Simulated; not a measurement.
# ZnCdS2: what the fields show

The calculation's input:

```
crystal:
  lattice:
    - [1.9924231919, 3.4509781985, 0.0]
    - [0.0, 0.0, 6.5055154746]
    - [5.9772695756, -3.4509781985, 0.0]
  atoms:
    - { symbol: Cd, position: [0.5, -0.0003251456, 0.8333333333] }
    - { symbol: Zn, position: [0.0, -0.0003251456, 0.3333333333] }
    - { symbol: Zn, position: [0.5, 0.4996748544, 0.1666666667] }
    - { symbol: Cd, position: [1.0, 0.4996748544, 0.6666666667] }
    - { symbol: S, position: [0.5, 0.3753251456, 0.8333333333] }
    - { symbol: S, position: [0.0, 0.3753251456, 0.3333333333] }
    - { symbol: S, position: [0.5, 0.8753251456, 0.1666666667] }
    - { symbol: S, position: [1.0, 0.8753251456, 0.6666666667] }
basis:
  ecutwfc: 500
kpoints:
  mp_grid: { grid: [8, 4, 4] }
hamiltonian:
  xc: r2scan
scf:
  occupations: { method: gaussian, width: 0.02 }
output:
  forces: true
  stress: true
  eigenvalues: true
  write_density: true
  write_potential: true
  elf: true
  volumetric_format: npy
relax:
  adjacent_minimum: "off"
  f_tol: 0.015
  max_steps: 60
  cell: { stress_tol: 0.15 }
```

Command:

```sh
dft run input.yaml --threads 1 --pin off --max-ram 2560MiB --backend cpu --events-out ev --progress --plain --runs-dir out
```

Below, planes, directions and counts refer to the conventional cell (a = 3.95 Å, b = 6.98 Å, c = 6.46 Å, α = 90.00°, β = 90.00°, γ = 90.00°).

The fields are those of the run's last geometry, not of the input's.

Space group Pmn2₁; a cell that goes back to a database of computed crystals (as listed there, or changed since), not necessarily the ambient phase.

These are results of an electronic-structure code, DFT r2SCAN, scalar-relativistic, plane waves, PAW, not measurements.

The density is the valence pseudo-density of a PAW calculation; it isn't the true density close to the nuclei.

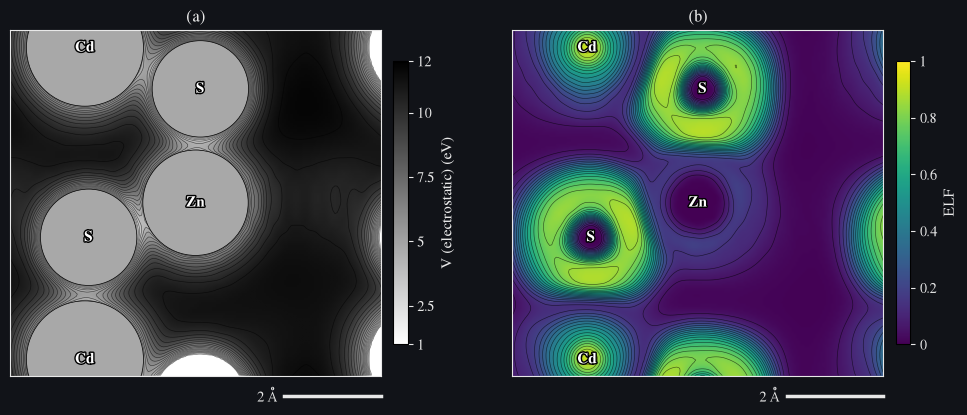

Figure 1. (a) electrostatic potential (local pseudopotential plus Hartree) felt by an electron; (b) ELF on the (100) plane of the conventional cell. Grey discs cover the atomic cores in the potential map.

### Interpret the plot.

- The plane passes through Zn, Cd and S nuclei.
- Zn–S (2.33 Å): the ELF peaks at about 0.90 in the valence shell of S, 0.9 Å from its nucleus, and is about 0.55 at the midpoint.
- Cd–S (2.53 Å): the ELF peaks at about 0.90 in the valence shell of S, 0.9 Å from its nucleus, and is about 0.35 at the midpoint.
- Zn–S (2.36 Å): the ELF peaks at about 0.90 in the valence shell of S, 0.9 Å from its nucleus, and is about 0.55 at the midpoint.
- The features right at Cd lie inside the PAW spheres, where the map follows smoothed inner orbitals and isn't to be read closely.
- Outside the cores the potential energy rises away from the atoms and is highest about 2.2 Å from the nearest atoms; its zero is arbitrary.

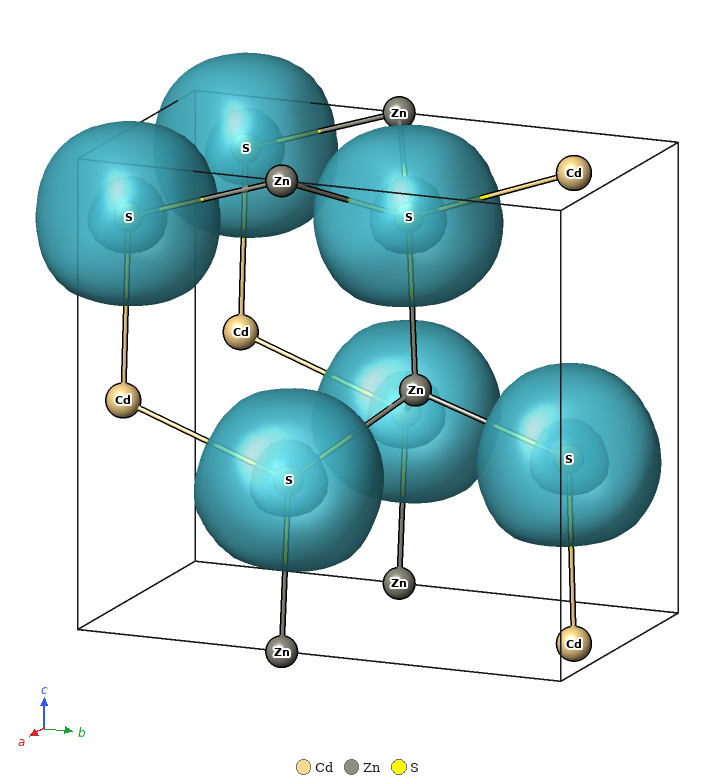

Figure 2. Isosurface of the electron localisation function at 0.65 (cyan), seen slightly off an axis. Only the valence region is drawn (cores and ρ < 0.01 e/Å³ removed). Sticks mark near contacts.

### What do the ELF domains correspond to?

The surface consists of four regions wrapped around S (the valence shell of each), counted in one cell of 8 atoms. Any copies at cell faces, edges or corners count once. Profiles from the grid: Cd–S (2.52 Å): the ELF peaks at about 0.90 in the valence shell of S, 0.8 Å from its nucleus, and is about 0.35 at the midpoint.

### Metal or insulator at this level of theory?

It is gapped, with a Kohn–Sham gap of 2.0 eV at the computed k-points, an upper bound to the gap of this method.

The r2SCAN cell relaxation behind this (8 atoms in its input) took 3.9 min of wall time on one thread of Intel Xeon 6975P-C (Granite Rapids), with a peak memory of 0.96 GiB. The host was shared, so the time is rough. The program was a development build.
